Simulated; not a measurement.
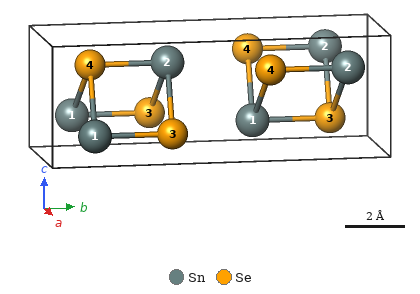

*The input geometry (ball-and-stick view of the cell 2 times as large as that of the calculation, set on its symmetry axes, seen slightly off an axis; atoms are numbered from 1 in the order of the input).*

Near neighbours in the crystal (not all of them lie inside the picture): Sn has 5 Se at 2.70 to 3.01 Å; Se has 5 Sn at 2.70 to 3.01 Å.

# Single-point calculation of SnSe

System: SnSe (Cmcm, 4 atoms in the cell).
Method: DFT, b3pw, plane waves, PAW.

The structure derives from an entry of the Crystallography Open Database. The geometry comes from this level: r2scan-rvv10.

**Input**
```yaml
crystal:
  lattice:
    - [2.1236688901, -5.9040305021, 0.0]
    - [2.1236688901, 5.9040305021, 0.0]
    - [0.0, 0.0, 4.228862499]
  atoms:
    - { symbol: Sn, position: [0.8740995155, 0.1259004845, 0.25] }
    - { symbol: Sn, position: [0.1259004845, 0.8740995155, 0.75] }
    - { symbol: Se, position: [0.6451033442, 0.3548966558, 0.25] }
    - { symbol: Se, position: [0.3548966558, 0.6451033442, 0.75] }
kpoints:
  mp_grid: { grid: [4, 4, 4] }
hamiltonian:
  xc: b3pw
scf:
  occupations: { method: fixed }
  n_extra_bands: 5
output:
  forces: true
  stress: true
  eigenvalues: true
```

Hardware: 4 CPU threads, shared host.

Launch command:
```bash
dft run input.yaml --threads 4 --pin off --max-ram 3686MiB --backend cpu --events-out ev --progress --plain --runs-dir out
```

**The program's output**
```
Error: YAML parse error: error: line 14 column 7: hamiltonian.xc: unknown variant `b3pw`, expected one of `lda`, `lda-pw`, `pw92`, `pbe`, `pbesol`, `rpbe`, `revpbe`, `blyp`, `pbe0`, `revpbe0`, `b3lyp`, `b3lyp5`, `hse06`, `wpbeh`, `hiss`, `lc_wpbe`, `cam_b3lyp`, `hf`, `r2scan`, `r2scanh`, `r2scan0`, `r2scan50`
  --> <input>:14:7
   |
12 |   mp_grid: { grid: [4, 4, 4] }
13 | hamiltonian:
14 |   xc: b3pw
   |       ^ hamiltonian.xc: unknown variant `b3pw`, expected one of `lda`, `lda-pw`, `pw92`, `pbe`, `pbesol`, `rpbe`, `revpbe`, `blyp`, `pbe0`, `revpbe0`, `b3lyp`, `b3lyp5`, `hse06`, `wpbeh`, `hiss`, `lc_wpbe`, `cam_b3lyp`, `hf`, `r2scan`, `r2scanh`, `r2scan0`, `r2scan50`
15 | scf:
16 |   occupations: { method: fixed }
   |
```

**What the run reported**

| quantity | value |
| --- | --- |
| outcome | refused by the program |
| space group (tolerance 0.01 Å) | Cmcm (63) |

**Diagnosis**

Some settings of this run were drawn to be unusual or wrong. The program refused the input: “YAML parse error: error: line 14 column 7: hamiltonian.xc: unknown variant `b3pw`, expected one of `lda`, `lda-pw`, `pw92`, `pbe`, `pbesol`, `rpbe`, `revpbe`, `blyp`, `pbe0`, `revpbe0`, `b3lyp`, `b3lyp5`, `hse06`, `wpbeh`, `hiss`, `lc_wpbe`, `cam_b3lyp`, `hf`, `r2scan`, `r2scanh`, `r2scan0`, `r2scan50` --> …”

Cost: the run behind this (4 atoms in its input) lasted 0.02 s of wall time on 4 threads (processor not recorded). The program was a development build.
